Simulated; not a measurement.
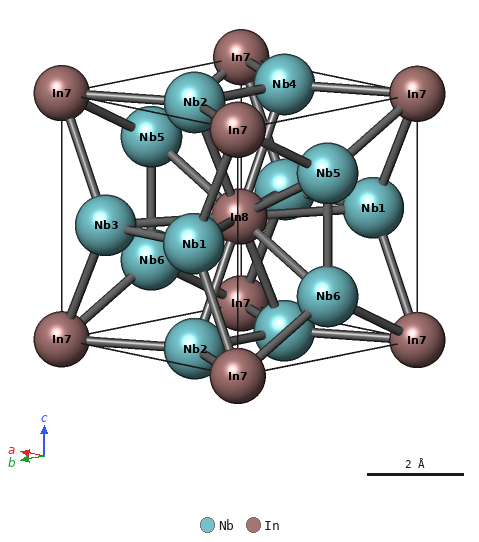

Fig. 1: The input geometry of run A (ball-and-stick view of the cell of the calculation, seen at an oblique angle; atoms are numbered from 1 in the order of the input). Near neighbours in the crystal (not all of them lie inside the picture): Nb has 4 In at 2.94 Å and 2 Nb at 2.63 Å; In has 12 Nb at 2.94 Å.

# What a change does: geometry relaxation on Nb3In

System: Nb3In (Pm-3n, 8 atoms in the cell).
Method of run A: DFT with PBE, PAW plane waves, no spin polarisation.

The structure derives from an entry of the Crystallography Open Database. Text and figures count atoms from 1; the logs count them from 0 in places.

### Input file, run A
```yaml
crystal:
  lattice:
    - [5.264591, 0.0, 0.0]
    - [0.0, 5.264591, 0.0]
    - [0.0, 0.0, 5.264591]
  atoms:
    - { symbol: Nb, position: [0.25, 0.0, 0.5] }
    - { symbol: Nb, position: [0.5, 0.75, 0.0] }
    - { symbol: Nb, position: [0.75, 0.0, 0.5] }
    - { symbol: Nb, position: [0.5, 0.25, 0.0] }
    - { symbol: Nb, position: [0.0, 0.5, 0.75] }
    - { symbol: Nb, position: [0.0, 0.5, 0.25] }
    - { symbol: In, position: [0.0, 0.0, 0.0] }
    - { symbol: In, position: [0.5, 0.5, 0.5] }
  symmetry: { tolerance: 0.0003 }
kpoints:
  mp_grid: { grid: [4, 4, 4], shift: [0, 0, 0] }
magnetization:
  spin_polarized: false
scf:
  occupations: { method: fermi_dirac }
hamiltonian:
  pseudopotentials: { kind: paw }
  xc: pbe
basis:
  ecutwfc: 420
output:
  forces: true
  stress: true
  eigenvalues: true
relax:
  max_steps: 40
  cell: {}
```

Command:
```bash
dft run input.yaml --threads 1 --pin off --max-ram 2560MiB --backend cpu --events-out ev --progress --plain --runs-dir out
```

Hardware: 1 thread of Arm Neoverse V2, 24 GiB of memory available, shared host.

### Output, shortened to warnings, some set-up lines, iterations and results (run A)
```
Basis set: ecut = 420 eV, 2897 PW (Γ), exchange–correlation on 72×72×72 points (8 copies of the dense FFT grid, shifted against one another)
Symmetry: 48 space group operations
k-points: 10 of 64
Initial density: superposition of atomic densities (neutral atoms: chi_scale 0, normalization atom), corrected by the library's trained network
[...]
SCF iter   1: F=—  HF=-38509.354185 eV  |F-HF|=—  |Δ(HF+E_count)|=         —  Δρ=6.81e-3  dr2=6.42e-2  ethr=1.77e-3  ⟨swp⟩=5.7  Hψ=2304  notcnv=0
SCF iter   2: F=—  HF=-38509.339506 eV  |F-HF|=—  |Δ(HF+E_count)|=   1.47e-2  Δρ=3.80e-3  dr2=2.09e-2  ethr=6.18e-5  ⟨swp⟩=1.0  Hψ=730  notcnv=0
SCF iter   3: F=—  HF=-38509.333069 eV  |F-HF|=—  |Δ(HF+E_count)|=   6.44e-3  Δρ=4.62e-4  dr2=1.43e-4  ethr=2.01e-5  ⟨swp⟩=2.2  Hψ=1013  notcnv=0
SCF iter   4: F=—  HF=-38509.333063 eV  |F-HF|=—  |Δ(HF+E_count)|=   5.31e-6  Δρ=6.90e-5  dr2=6.29e-6  ethr=1.38e-7  ⟨swp⟩=2.3  Hψ=1068  notcnv=0
SCF iter   5: F=—  HF=-38509.333219 eV  |F-HF|=—  |Δ(HF+E_count)|=   1.56e-4  Δρ=1.63e-5  dr2=1.99e-7  ethr=6.05e-9  ⟨swp⟩=2.0  Hψ=890  notcnv=0
[... 32 lines ...]
SCF iter   4: F=—  HF=-38509.421834 eV  |F-HF|=—  |Δ(HF+E_count)|=   1.08e-8  Δρ=4.38e-7  dr2=1.38e-10  ethr=1.12e-11  ⟨swp⟩=2.0  Hψ=878  notcnv=0
SCF iter   5: F=-38509.421834 eV  HF=-38509.421834 eV  |F-HF|=7.28e-12  |Δ(HF+E_count)|=  3.64e-11  Δρ=7.46e-8  dr2=5.82e-12  ethr=1.00e-12  ⟨swp⟩=1.0  Hψ=630  notcnv=0
SCF iter   6: F=-38509.421834 eV  HF=-38509.421834 eV  |F-HF|=7.28e-12  |Δ(HF+E_count)|=  7.28e-12  Δρ=1.75e-8  dr2=2.46e-13  ethr=1.00e-12  ⟨swp⟩=2.9  Hψ=1764  notcnv=0
SCF 5 converged in 6 iterations: F = -38509.421834 eV  dr2 = 2.46e-13
relax step   5: F+E_penalty+E_count = -38509.42183415 eV  Δ(F+E_penalty+E_count) = -1.316e-3 eV  max|allowed force component| = 2.836e-17 eV/Å  Δτ_max = 0.0000 Å  P = -0.021 …
basis re-selected at this cell: Δ(F+E_penalty+E_count) = -1.316e-3 eV, ΔP = -0.003 GPa vs the last step (what re-selecting the basis moved, of the pressure what is left beyond the Pulay correction that the steps carried, after the strain that the cell walked since its last selection, with what the …
SCF converged after 6 iterations
Free energy (F): -38509.421834 eV
Harris-Foulkes:  -38509.421834 eV  (|F-HF|=7.28e-12)
Internal energy: -38509.037036 eV  (E = F + TS)
E sigma→0 (E₀):  -38509.229435 eV
Entropy (-TS):   -0.384798 eV (-48.100 meV/atom)
Fermi energy:    16.412833 eV
--- Per-component energies (eV) ---
  E_band       = -409.418322
  E_kinetic    = 2853.092224
  E_local      = -6108.271960  (includes V_loc(G=0)·N_el)
  E_nonlocal   = 1452.333753
  E_hartree    = 2061.174409
  E_xc         = -1484.627336
  E_vxc        = -1477.722865  (∫ρ·V_xc dr)
  E_paw        = -26749.643417  (= ΣΔE_a)
  E_vpaw       = -1251.198378  (= ΣTr[D̂ρ^β])
  E_aug_tail   = 0.000103  (compensation charges beyond the density's cutoff)
  E_ewald      = -10533.094814
  E_smearing   = -0.384798  (= −TS)
  E_closure    = -0.000000  (closes the sum)
  Σ components = -38509.421834   (vs F -38509.421834, Δ=0.00e0)
--- Forces (eV/Å), atoms counted from 1 ---
  atom   1  Nb    -0.00000000    -0.00000000     0.00000000
  atom   2  Nb    -0.00000000    -0.00000000     0.00000000
  atom   3  Nb    -0.00000000     0.00000000    -0.00000000
  atom   4  Nb     0.00000000     0.00000000    -0.00000000
  atom   5  Nb    -0.00000000     0.00000000     0.00000000
  atom   6  Nb     0.00000000    -0.00000000     0.00000000
  atom   7  In     0.00000000    -0.00000000     0.00000000
  atom   8  In    -0.00000000     0.00000000    -0.00000000
  max |Σ_I F_I| component: 3.25e-17 eV/Å
--- Stress (GPa, compression-positive) ---
       -0.020878      -0.000000       0.000000
       -0.000000      -0.020878       0.000000
        0.000000       0.000000      -0.020878
  P = ⅓ Tr σ = -0.0209 GPa (-0.209 kbar)
--- Relaxed structure (4 steps of the walk, 3 accepted, 1 SCFs on fresh bases) ---
  F+E_penalty+E_count = -38509.42183415 eV   max|allowed force component| = 2.836e-17 eV/Å   (the final SCF, on the basis selected at the relaxed cell)
  cell:  # Å, volume = 151.1039 Å³
    - [5.326294767839733, -2.8888949165808538e-34, -9.950638046000717e-34]
[...]
```

The input of run B differs as follows (lines with − go, lines with + come):
```diff
-  occupations: { method: fermi_dirac }
+  occupations: { method: tetrahedron_uncorrected }
-  ecutwfc: 420
+  ecutwfc: "300 eV"
+  xc_grid: 1
+  write_density: true
+  write_potential: true
+  elf: true
+  volumetric_format: npy
```

How does run B compare with run A?

The energy of run B (smearing taken to zero) is 61.8 meV per atom higher, the joint effect of these numerical settings, which can't be told apart here. The volume per atom goes from 18.89 to 18.86 Å³. The SCF takes 48 iterations over all geometry steps against 32.

### Output, shortened to warnings, some set-up lines, iterations and results (run B)
```
Warning: relax: with tetrahedron occupations the Hellmann–Feynman forces and the energy need not agree along the walk (scf.occupations.method in the input reference, under Limitations); prefer a smearing scheme for the relaxation and re-run the relaxed geometry with tetrahedron occupations for the final energies/DOS
Warning: basis.ecutwfc = 300 eV is below the records' recommended 420 eV, and the density's cutoff is lower with it unless basis.ecutrho_ratio is high enough to keep the records' density cutoff: compare with a run at a higher cutoff
Basis set: ecut = 300 eV, 1743 PW (Γ)
Symmetry: 48 space group operations
k-points: 10 of 64
Initial density: superposition of atomic densities (neutral atoms: chi_scale 0, normalization atom), corrected by the library's trained network
[...]
SCF iter   1: F=—  HF=-38508.680432 eV  |F-HF|=—  |Δ(HF+E_count)|=         —  Δρ=8.08e-3  dr2=7.22e-2  ethr=1.77e-3  ⟨swp⟩=5.8  Hψ=2358  notcnv=0  defer=4
SCF iter   2: F=—  HF=-38508.663612 eV  |F-HF|=—  |Δ(HF+E_count)|=   1.68e-2  Δρ=4.43e-3  dr2=2.30e-2  ethr=6.94e-5  ⟨swp⟩=1.9  Hψ=782  notcnv=0  defer=42
SCF iter   3: F=—  HF=-38508.657290 eV  |F-HF|=—  |Δ(HF+E_count)|=   6.32e-3  Δρ=5.83e-4  dr2=3.18e-4  ethr=2.21e-5  ⟨swp⟩=2.1  Hψ=857  notcnv=0  defer=44
SCF iter   4: F=—  HF=-38508.657263 eV  |F-HF|=—  |Δ(HF+E_count)|=   2.66e-5  Δρ=1.46e-4  dr2=2.07e-5  ethr=3.06e-7  ⟨swp⟩=2.0  Hψ=1101  notcnv=0  defer=44
SCF iter   5: F=—  HF=-38508.657262 eV  |F-HF|=—  |Δ(HF+E_count)|=   1.36e-6  Δρ=2.84e-5  dr2=8.93e-7  ethr=1.99e-8  ⟨swp⟩=2.9  Hψ=1095  notcnv=0  defer=44
[... 58 lines ...]
SCF iter   1: F=—  HF=-38508.734928 eV  |F-HF|=—  |Δ(HF+E_count)|=         —  Δρ=2.84e-6  dr2=1.36e-8  ethr=1.57e-9  ⟨swp⟩=6.1  Hψ=4606  notcnv=0
SCF iter   2: F=—  HF=-38508.734933 eV  |F-HF|=—  |Δ(HF+E_count)|=   5.26e-6  Δρ=1.88e-6  dr2=6.01e-9  ethr=1.31e-11  ⟨swp⟩=2.4  Hψ=848  notcnv=0
SCF iter   3: F=-38508.734933 eV  HF=-38508.734933 eV  |F-HF|=1.46e-11  |Δ(HF+E_count)|=   7.17e-9  Δρ=1.63e-7  dr2=5.48e-11  ethr=1.00e-12  ⟨swp⟩=4.0  Hψ=3228  notcnv=0
SCF 10 converged in 3 iterations: F = -38508.734933 eV  dr2 = 5.48e-11
relax step  10: F+E_penalty+E_count = -38508.73493336 eV  Δ(F+E_penalty+E_count) = +1.310e-5 eV  max|allowed force component| = 8.147e-17 eV/Å  Δτ_max = 0.0000 Å  P = +0.009 …
basis re-selected at this cell: Δ(F+E_penalty+E_count) = +1.310e-5 eV, ΔP = +0.003 GPa vs the last step (what re-selecting the basis moved, of the pressure what is left beyond the Pulay correction that the steps carried, after the strain that the cell walked since its last selection, with what the …
SCF converged after 3 iterations
Free energy (F): -38508.734933 eV
Harris-Foulkes:  -38508.734933 eV  (|F-HF|=1.46e-11)
Internal energy: -38508.698221 eV  (E = F + TS)
E sigma→0 (E₀):  -38508.734933 eV
Entropy (-TS):   -0.036712 eV (-4.589 meV/atom)
Fermi energy:    16.427601 eV
--- Per-component energies (eV) ---
  E_band       = -407.458498
  E_kinetic    = 2856.188461
  E_local      = -6100.393183  (includes V_loc(G=0)·N_el)
  E_nonlocal   = 1449.074111
  E_hartree    = 2058.207638
  E_xc         = -1485.312893
  E_vxc        = -1478.533415  (∫ρ·V_xc dr)
  E_paw        = -26748.478632  (= ΣΔE_a)
  E_vpaw       = -1250.210002  (= ΣTr[D̂ρ^β])
  E_aug_tail   = 0.000281  (compensation charges beyond the density's cutoff)
  E_ewald      = -10537.984005
  E_smearing   = -0.036712  (= −TS)
  E_closure    = 0.000000  (closes the sum)
  Σ components = -38508.734933   (vs F -38508.734933, Δ=0.00e0)
--- Forces (eV/Å), atoms counted from 1 ---
  atom   1  Nb    -0.00000000     0.00000000     0.00000000
  atom   2  Nb     0.00000000     0.00000000     0.00000000
  atom   3  Nb     0.00000000    -0.00000000    -0.00000000
  atom   4  Nb    -0.00000000    -0.00000000    -0.00000000
  atom   5  Nb     0.00000000     0.00000000    -0.00000000
  atom   6  Nb    -0.00000000    -0.00000000     0.00000000
  atom   7  In    -0.00000000     0.00000000     0.00000000
  atom   8  In    -0.00000000     0.00000000    -0.00000000
  max |Σ_I F_I| component: 3.25e-17 eV/Å
--- Stress (GPa, compression-positive) ---
        0.008552       0.000000      -0.000000
        0.000000       0.008552       0.000000
       -0.000000       0.000000       0.008552
  P = ⅓ Tr σ = 0.0086 GPa (0.086 kbar)
--- Relaxed structure (7 steps of the walk, 6 accepted, 3 SCFs on fresh bases) ---
  F+E_penalty+E_count = -38508.73493336 eV   max|allowed force component| = 8.147e-17 eV/Å   (the final SCF, on the basis selected at the relaxed cell)
  cell:  # Å, volume = 150.8937 Å³
    - [5.323823586000107, 3.1296361596292583e-34, -3.209883240645393e-34]
[...]
```

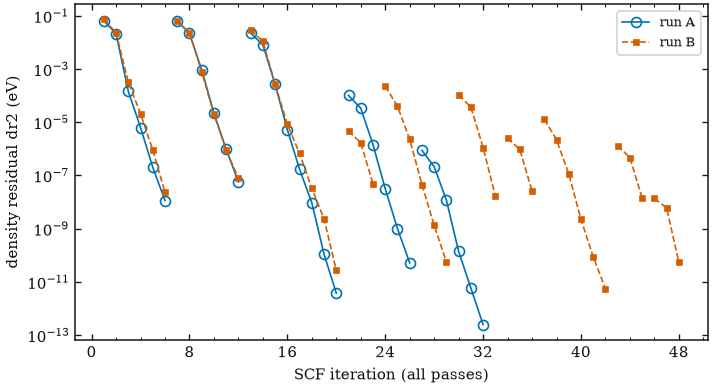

Fig. 2: Convergence of the two runs: density residual dr2 against the SCF iteration. A break in a curve parts two SCF passes. Run A takes 32 iterations in all, and run B takes 48.

### The two runs side by side

| quantity | run A | run B |
| --- | --- | --- |
| outcome | converged | converged |
| free energy per atom (eV) | −4813.6777 | −4813.5919 |
| energy per atom, smearing taken to zero (eV) | −4813.6537 | −4813.5919 |
| pressure (GPa) | −0.02 | 0.01 |
| volume per atom (Å³) | 18.89 | 18.86 |
| largest force (eV/Å) | 0.000 | 0.000 |
| SCF iterations | 32 | 48 |
| irreducible k-points | 10 | 10 |
| wall time (shared host) | 29 s | 28 s |

For run B: These settings are looser than, or depart from, a standard set-up, so the numbers are not reference values for this system. Warnings: the cutoff is below the recommended one.
